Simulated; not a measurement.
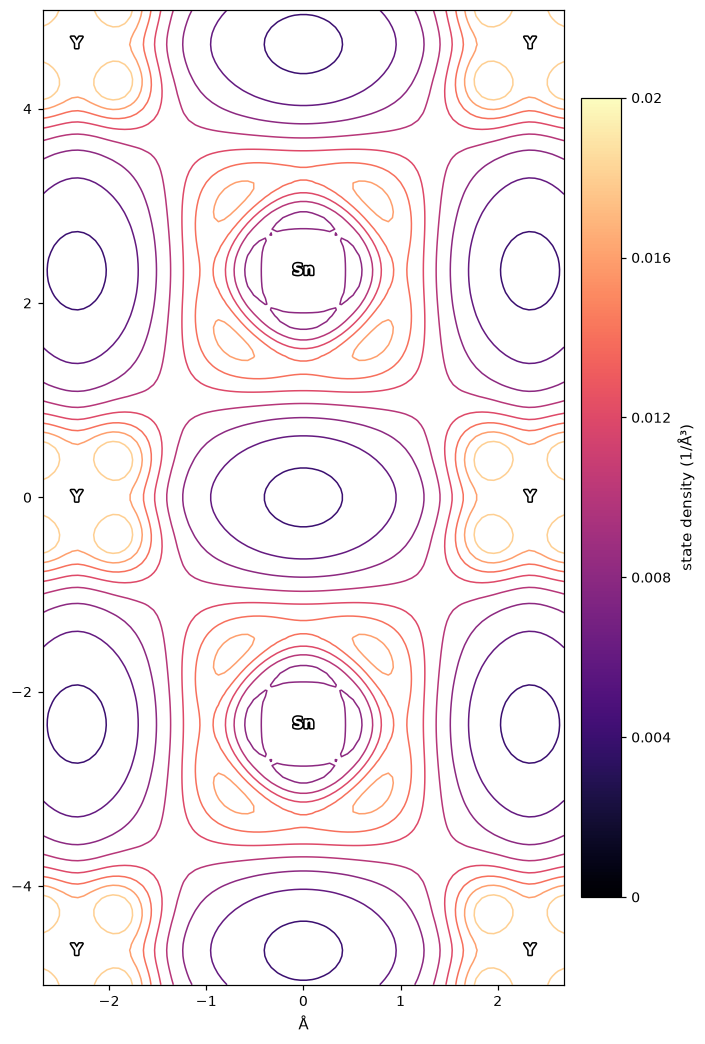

YSn3. Density of the Kohn–Sham states from −1.2 to 0.0 eV about the Fermi level (the filled states just under the Fermi level), scaled to one electron a cell: a map on the (010) plane of the conventional cell.

Space group Pm-3m; the calculation finds a residual pressure of about 2 GPa at this fixed cell.

The calculation used an electronic-structure code, DFT PBE, scalar-relativistic, plane waves, PAW.

Core electrons are frozen (PAW), so the fields are smoothed inside the atomic spheres.

**Which atoms and orbitals make up these states?**

Löwdin projections on the PAW files' atomic orbitals give Sn 5p (60 %), Y 4d (25 %) and Sn 5s (15 %).
In space (atomic cells sized by Bader volumes) the density divides as Sn about 80 % and Y about 20 %.

Timing: of two timed runs behind this (inputs of 4 atoms), the shorter needed 11 s of wall time and the longer 28 s, on one thread of Arm Neoverse N1. The hosts were shared, and the program was a development build.
